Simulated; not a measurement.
System: LaN (space group P4/nmm).

Method: plane-wave DFT, no spin polarisation; energies at scaled volumes of the given cell, shape and fractions fixed, counted from the fit's minimum, third-order Birch-Murnaghan fit. All runs: no spin polarisation.

k mesh 6×6×7; occupations Fermi–Dirac; smearing width 0.05 eV; potentials built-in PAW.

Settings that differ: LDA: density cutoff 1680 eV, wave cutoff 420 eV; r2SCAN: density cutoff 2000 eV, wave cutoff 500 eV; PBEsol: density cutoff 1680 eV, wave cutoff 420 eV.

What does the calculation give for the pressure against volume, with one curve for each functional? The cases: LDA; r2SCAN; PBEsol.

The fitted equilibrium volumes, smallest first, are LDA 17.582, PBEsol 17.972, r2SCAN 18.515 Å³/atom. The fitted bulk moduli, smallest first, are r2SCAN 115.6, PBEsol 118.4, LDA 126.1 GPa. For LDA, the pressure falls from 0.25 GPa at volume 17.55 Å³/atom to −11.67 GPa at 19.79 Å³/atom, and changes sign near 17.58 Å³/atom. For r2SCAN, the pressure falls from 6.93 GPa at volume 17.55 Å³/atom to −6.72 GPa at 19.79 Å³/atom, and changes sign near 18.52 Å³/atom.

LDA:
```tsv
volume (Å³/atom)	pressure (GPa)
17.55	0.25
17.92	-2.30
18.29	-4.60
18.67	-6.66
19.04	-8.51
19.41	-10.18
19.79	-11.67
```

r2SCAN:
```tsv
volume (Å³/atom)	pressure (GPa)
17.55	6.93
17.92	4.04
18.29	1.43
18.67	-0.92
19.04	-3.05
19.41	-4.98
19.79	-6.72
```

PBEsol:
```tsv
volume (Å³/atom)	pressure (GPa)
17.55	2.98
17.92	0.35
18.29	-2.02
18.67	-4.15
19.04	-6.06
19.41	-7.79
19.79	-9.35
```

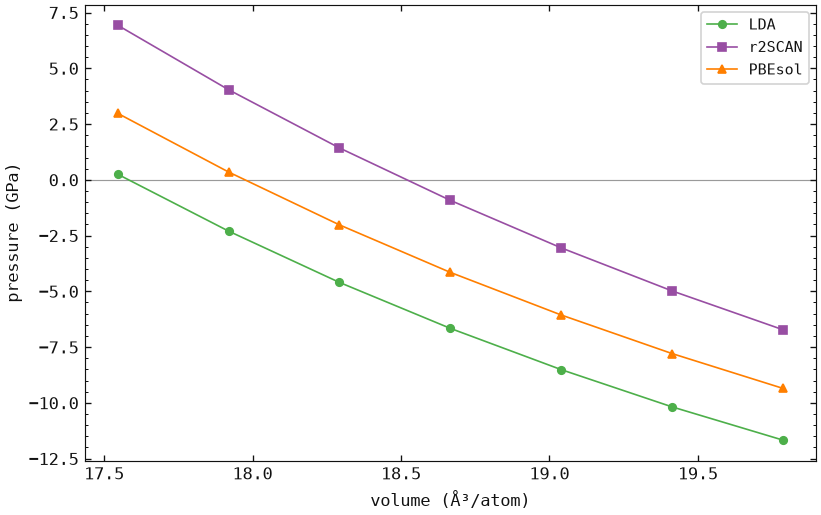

Note: the fit and the printed pressures may not fully agree, or the minimum may lie near the end of the range (LDA); state may lie high (r2SCAN); the atomic fractions, and in a volume scan the shape, are frozen while scaling, which makes layered, chain and framework solids too stiff.

Wall-clock times with 4 atoms in the input: LDA single point (7 runs), 3.2 to 6.5 s each; PBEsol single point (7 runs), 4.2 to 6 s each; r2SCAN single point (7 runs), 8.6 to 12 s each; PBEsol equation of state, 36 s; LDA equation of state, 38 s; r2SCAN equation of state, 74 s. They ran on one thread of Intel Xeon at 2.3 GHz. This isn't a like-for-like benchmark. The hosts were shared, so the times are rough. The program was a development build.
